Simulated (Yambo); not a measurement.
System: MoS₂, space group R3m, 3 atoms in the primitive cell; a = 3.160 Å, c = 18.450 Å (hexagonal axes). Starting point: LDA, PseudoDojo 0.4.1 SR LDA standard, no spin polarisation, no spin-orbit coupling, 4×4×4 k mesh, 1088 eV cutoff, fixed occupations (Yambo). Many-body step: HF with cutoff of exchange and Vxc 80 Ry.

In LDA the smallest gap over these k points is 1.16 eV, with direct gaps of 2.10 eV at Z, 2.47 eV at (0.00, 0.25, −0.25) and 2.84 eV at F.

What does HF give?

Answer. Over the k points that were corrected, the smallest gap goes from 1.16 eV in LDA (Z to (0.00, 0.25, −0.25)) to 5.97 eV in HF (Z to (0.00, 0.25, −0.25)), a change of +4.81 eV (+417 %). Counted from the valence top, the lowest empty level moves by +5.05 eV at Z, +4.81 eV at (0.00, 0.25, −0.25) and +5.70 eV at F; over the 13 points that were corrected the shifts run from +4.81 to +5.72 eV: a spread of 0.91 eV on a mean of 5.15 eV, so one scissor shift doesn't describe this level. Only two empty levels a point were corrected, so a higher one could drop under them. At (0.25, 0.25, −0.50) two empty levels change order: the one that is lowest in LDA moves by +5.14 eV. The top filled level also moves against the valence top, by −1.15 eV at (0.00, 0.00, 0.25).

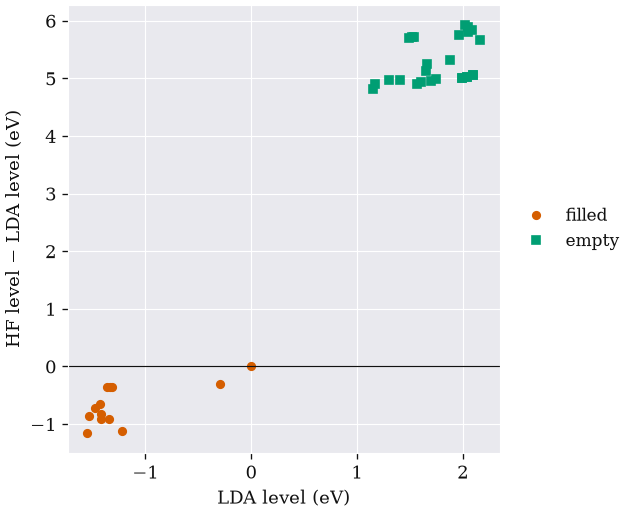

Change of each level from LDA to HF against its LDA energy, both sets counted from their own valence top.

| k point | LDA direct gap (eV) | HF direct gap (eV) |
| --- | --- | --- |
| Z | 2.10 | 7.15 |
| (0.00, 0.25, −0.25) | 2.47 | 7.65 |
| F | 2.84 | 9.46 |

Hartree-Fock has no screening and overstates gaps by far. The k mesh is coarse (spacing up to 0.58 Å⁻¹), so the values aren't converged. This k mesh misses the band edges, so its gaps are larger than the crystal's. Spin-orbit coupling is left out, which matters for Mo.

The Yambo run behind this (3 atoms in its input) needed 55 s of wall time on one thread of Arm Neoverse V2. The host was shared with other jobs. The ground-state run before it isn't counted.
